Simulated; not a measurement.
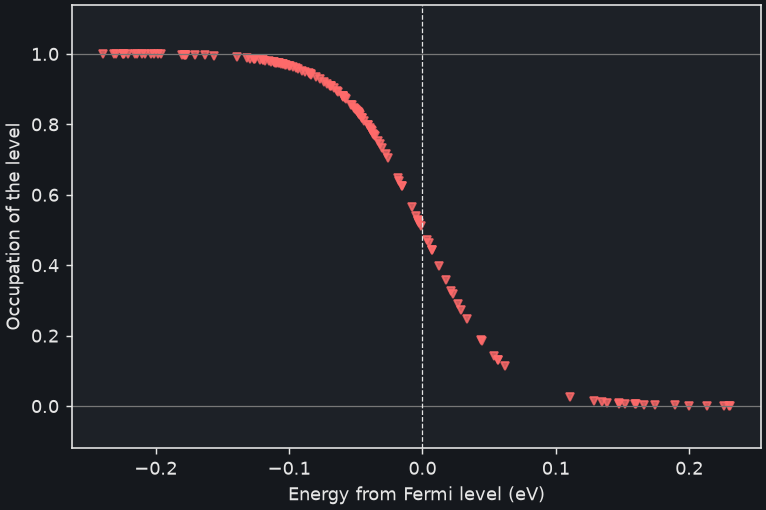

Occupations of the one-electron levels of the k mesh against their energy, from a run on DyMg, space group Pm-3m (No. 221), 2 atoms in the cell, with the program.

Which smearing scheme was used (Fermi-Dirac, Gaussian, Methfessel-Paxton or cold), and about what width?

Fermi-Dirac smearing with a width of 0.03 eV. The occupations stay between 0 and 1 and have long exponential tails; the slope at the Fermi level is 1/(4 × width).

The run behind this (2 atoms in its input) took 58 s of wall time on one thread (processor not recorded). The program was a development build.
